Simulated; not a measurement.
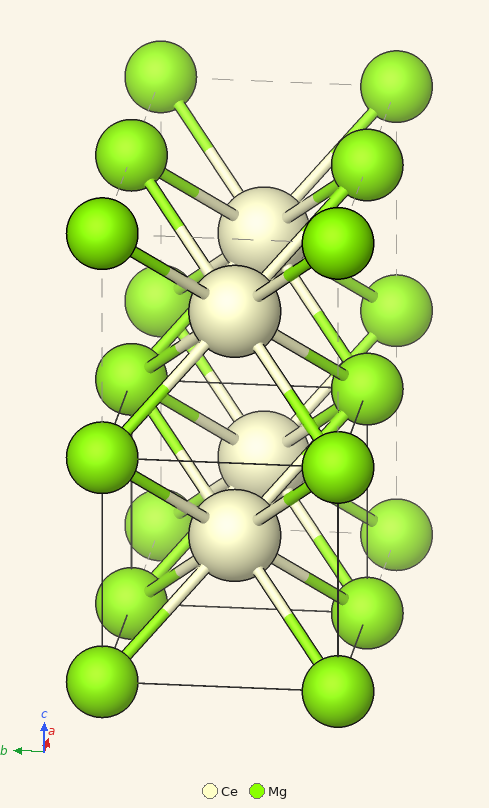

We look at a ball-and-stick model of the crystal from a general direction. The conventional unit cell (solid box) is repeated to 2×1×2 cells.

- The stoichiometry is CeMg.
- Its lattice is primitive cubic, its space group Pm-3m (No. 221).
- It belongs to the family called caesium chloride (CsCl, B2) type.
- One cell contains 1 Ce, 1 Mg, 2 atoms in all.
- Ce sits among eight Mg in a cubic arrangement. Mg sits among eight Ce in a cubic arrangement.
- The bonds build a three-dimensional framework.

The initial geometry was a structure as deposited in the Crystallography Open Database. The cell was then strained or its atoms displaced on purpose. It went into a calculation with the program.

Cost: the run behind this (2 atoms in its input) took 70 s (wall time) on one thread of Arm Neoverse V1. The host was shared, so the time is rough. The program was a development build.
